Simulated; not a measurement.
Consider Ga4As4H (slab).

Input

```
crystal:
  lattice:
    - [4.0495347753, 0.0, 0.0]
    - [-2.0247673877, 3.506999989, 0.0]
    - [0.0, 0.0, 26.3769492132]
  atoms:
    - { symbol: As, position: [0.3333333333, 0.6666666667, 0.1516475604] }
    - { symbol: Ga, position: [0.6666666667, 0.3333333333, 0.1834795376] }
    - { symbol: As, position: [0.6666666667, 0.3333333333, 0.2781491161] }
    - { symbol: Ga, position: [0.3333333333, 0.6666666667, 0.3099810932] }
    - { symbol: As, position: [0.3333333333, 0.6666666667, 0.4064123608] }
    - { symbol: Ga, position: [0.6666666667, 0.3333333333, 0.4367072899] }
    - { symbol: As, position: [0.6666666667, 0.3333333333, 0.5355940964] }
    - { symbol: Ga, position: [0.3333333333, 0.6666666667, 0.5640132637] }
    - { symbol: H, position: [1.2222222222, 1.1111111111, 0.5571891235], spin: 1.0 }
basis:
  ecutwfc: 420
kpoints:
  mp_grid: { grid: [9, 9, 1] }
hamiltonian:
  xc: pbe
  pseudopotentials: { kind: paw, paw: { folder: soft_1 } }
scf:
  occupations: { method: gaussian, width: 0.05 }
output:
  forces: true
  eigenvalues: true
  populations: true
  write_density: true
  write_potential: true
  elf: true
  volumetric_format: npy
magnetization:
  spin_polarized: true
relax:
  adjacent_minimum: "off"
  f_tol: 0.025
  max_steps: 16
  constraints: [{ sites: [0, 1, 2, 3, 4, 5, 6, 7] }, { sites: [8], fix: xy }]
efield:
  axis: 3
  dipole_correction: true
  ramp_width: 0.04
```

Run with:

```sh
dft run input.yaml --threads 4 --pin off --max-ram 12288MiB --backend cpu --events-out ev --progress --plain --runs-dir out
```

The fields are those of the run's last geometry, not of the input's.

A point of a scan over the structure, not its minimum; not relaxed (largest force 1.2 eV/Å); the SCF solution may not be the lowest one; PAW files of the earlier set (soft_1); spin-polarised.

Theory: DFT PBE, scalar-relativistic, plane waves, PAW.

### Predict the valence pseudo-density and electron localisation function between the atoms.

Ga–As (2.50 Å): ρ is about 0.43 e/Å³ halfway; the ELF peaks at about 0.80 between the atoms.
Ga–As (2.61 Å): the density is about 0.38 e/Å³ at the midpoint; the ELF peaks at about 0.70 in the valence shell of As, 1.1 Å from its nucleus, and is about 0.65 at the midpoint.

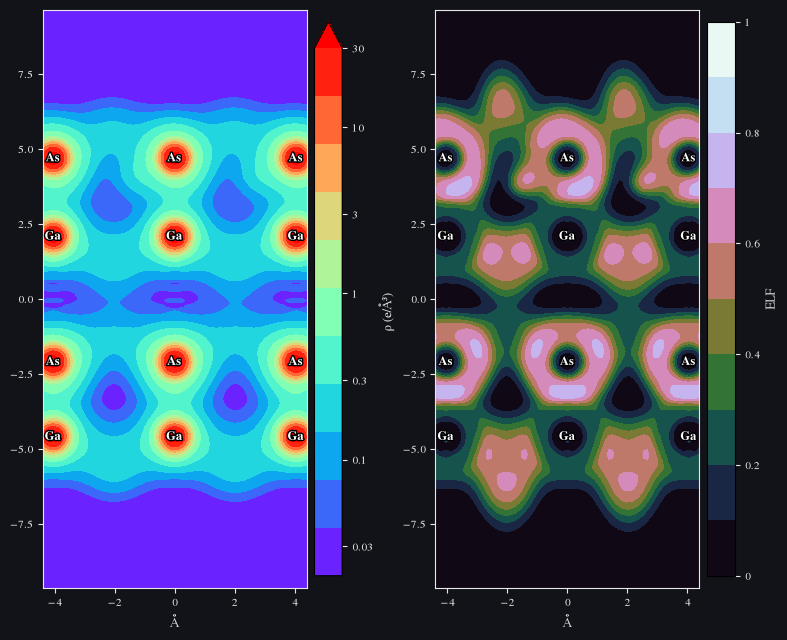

Computed valence pseudo-density and electron localisation function on the (11̄0) plane of the calculation cell, a cut from vacuum to vacuum, in this order. 

Core electrons are frozen (PAW), and the valence fields are smoothed inside the atomic spheres.

Run time: the PBE relaxation behind this (9 atoms in its input) took 2.7 min (wall time) on 4 threads of AMD EPYC 9R45 (Zen 5), with a peak memory of 1.5 GiB. The host was shared, so the time is rough. The program was a development build.
